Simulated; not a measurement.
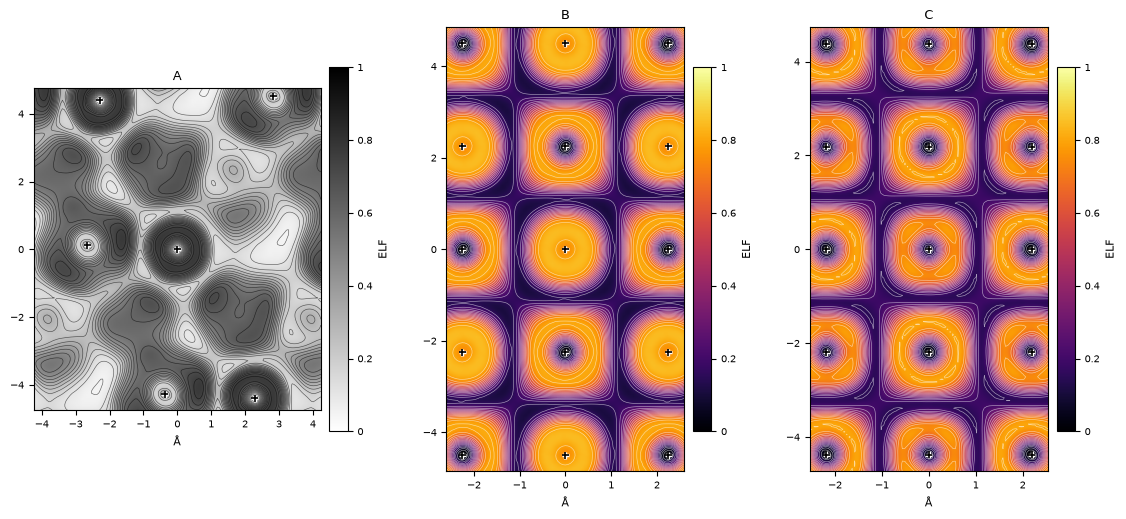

The ELF of 3 systems, each on a plane through atoms (crosses mark nuclei in the plane).

Theory: DFT PBEsol, scalar-relativistic, plane waves, PAW.

System 1: NbAs2, the (110) plane of the conventional cell. Space group C2/m.

```yaml
crystal:
  lattice:
    - [9.33305, 0.00000, 0.00000]
    - [0.00000, 3.36132, 0.00000]
    - [-3.81368, 0.00000, 6.77301]
  atoms:
    - { symbol: Nb, position: [0.84317, 0.50000, 0.30438] }
    - { symbol: Nb, position: [0.15683, 0.50000, 0.69562] }
    - { symbol: Nb, position: [0.34317, 0.00000, 0.30438] }
    - { symbol: Nb, position: [0.65683, 0.00000, 0.69562] }
    - { symbol: As, position: [0.64118, 0.00000, 0.02828] }
    - { symbol: As, position: [0.35882, 0.00000, 0.97172] }
    - { symbol: As, position: [0.09482, 0.00000, 0.39180] }
    - { symbol: As, position: [0.90518, 0.00000, 0.60820] }
    - { symbol: As, position: [0.14118, 0.50000, 0.02828] }
    - { symbol: As, position: [0.85882, 0.50000, 0.97172] }
    - { symbol: As, position: [0.59482, 0.50000, 0.39180] }
    - { symbol: As, position: [0.40518, 0.50000, 0.60820] }
```

System 2: NbN, the (100) plane of the conventional cell. Space group Fm-3m.

System 3: HfN, the (010) plane of the conventional cell. Space group Fm-3m; computed without spin polarisation.

```
Hf N
1.0
     4.50155    0.00000    0.00000
     0.00000    4.50155    0.00000
     0.00000    0.00000    4.50155
Hf N
4 4
Cartesian
  2.2508 2.2508 2.2508
  0.0000 0.0000 2.2508
  0.0000 2.2508 0.0000
  2.2508 0.0000 0.0000
  0.0000 2.2508 2.2508
  2.2508 0.0000 2.2508
  2.2508 2.2508 0.0000
  0.0000 0.0000 0.0000
```

> Match each panel to its system.

Panel A is system 1, NbAs2: the plane holds Nb and As. Nb–As (2.66 Å): the ELF is about 0.50 at the midpoint. Panel B is system 3, HfN: the plane holds Hf and N. Hf–N (2.25 Å): the ELF peaks at about 0.80 in the valence shell of N, 0.6 Å from its nucleus, and drops to about 0.15 between the two atoms (no localised pair shows between them). Panel C is system 2, NbN: the plane holds Nb and N. Nb–N (2.19 Å): the ELF peaks at about 0.80 in the valence shell of N, 0.6 Å from its nucleus, and drops to about 0.15 between the two atoms; no localised pair shows between them.

Wall-clock times: PBEsol cell relaxation (2 runs, 2 atoms), 10 to 14 s each on 1 to 2 threads; PBEsol single point (12 atoms), 88 s on one thread. They ran on various Arm Neoverse and Intel Xeon processors. Launch command of the longest: `dft run input.yaml --threads 1 --pin off --max-ram 2560MiB --backend cpu --events-out ev --progress --plain --runs-dir out`. This isn't a like-for-like benchmark. The hosts were shared with other jobs. The program was a development build.
